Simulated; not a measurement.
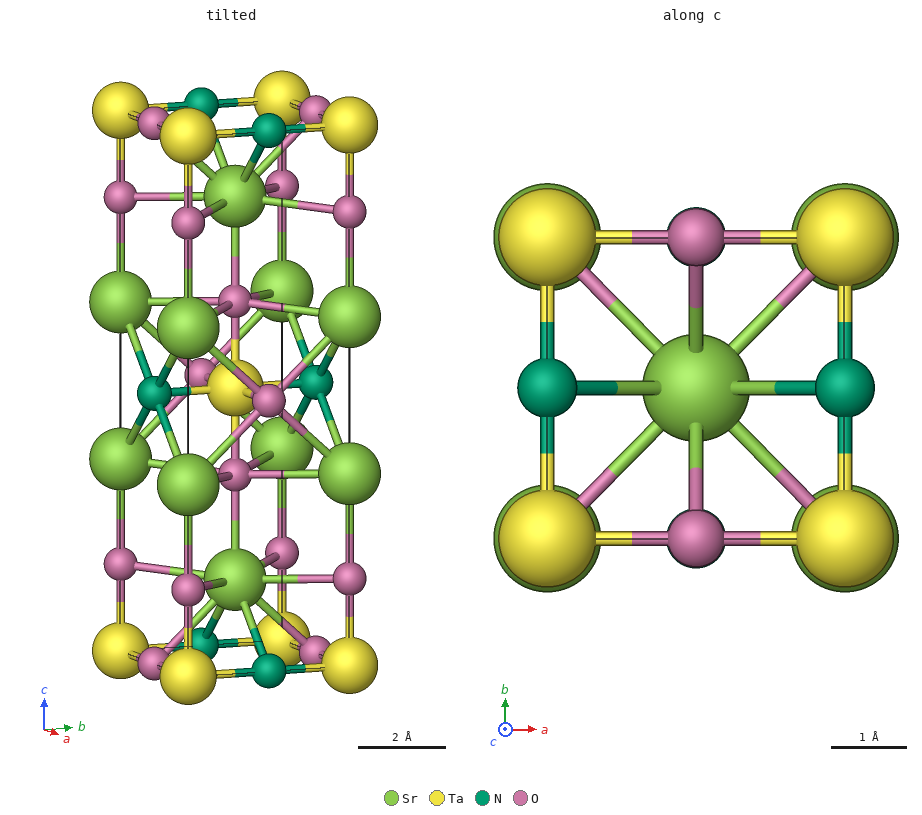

Ball-and-stick drawing of the structure, looking slightly off an axis and along the c axis. The lines enclose the conventional unit cell; boundary atoms appear with their images.

Sr₂TaNO₃, space group Immm (No. 71), a = 4.005 Å, b = 4.054 Å, c = 12.662 Å, α = 90.00°, β = 90.00°, γ = 90.00°. The cell started as a structure listed in the Materials Project. Earlier steps of the study, as a rule a relaxation of our own, may have changed the cell and positions, so they can lie some per cent off the listed ones. It was the input of a calculation with the program.

This one geometry was computed with an electronic-structure code (DFT, plane waves, PAW) at five levels of theory: PBE with spin-orbit coupling, PBE0, PBE, r2SCAN and HSE06. It was relaxed beforehand with r2SCAN.

Q: Which level gives the highest pressure at this volume, and what does that say about its equilibrium volume?

A: Highest: PBE with spin-orbit coupling (3.1 GPa) and PBE (3.2 GPa), which points to the largest equilibrium volume. Lowest, with the smallest volume: PBE0 (-0.8 GPa) and HSE06 (-0.8 GPa). Levels within 0.5 GPa of each other can't be told apart.

Q: How does the band gap change with the level of theory?

A: PBE with spin-orbit coupling: a gap of 0.68 eV, direct; PBE: a gap of 0.71 eV, direct; r2SCAN: a gap of 1.07 eV, direct; HSE06: a gap of 1.84 eV, direct; PBE0: a gap of 2.53 eV, direct.

Q: Collect the results in a table.

A:
| level | cutoff (eV) | k-mesh of the run's cell | gap (eV) | pressure (GPa) |
| --- | --- | --- | --- | --- |
| PBE with spin-orbit coupling | 420 | 10×10×10 | 0.68 | 3.1 |
| PBE0 | 420 | 6×6×6 | 2.53 | -0.8 |
| PBE | 420 | 10×10×10 | 0.71 | 3.2 |
| r2SCAN | 500 | 10×10×10 | 1.07 | 0.0 |
| HSE06 | 420 | 6×6×6 | 1.84 | -0.8 |

Gaps are taken on the k-mesh, the band path or extra points of each run.

Time and hardware: 5 timed runs behind this (inputs of 7 atoms) took 4.4 s to 2.2 min of wall time each (median 25 s), on 4 threads of AMD EPYC 9R45 (Zen 5). Of these: PBE band structure, 4.4 s; r2SCAN single point, 7.8 s; PBE0 single point, 2 min; HSE06 single point, 2.2 min. Launch command: `dft run input.yaml --threads 4 --pin off --max-ram 5529MiB --backend cpu --events-out ev --progress --plain --runs-dir out`. This isn't a like-for-like benchmark. The hosts were shared, so the times are rough. The program was a development build.
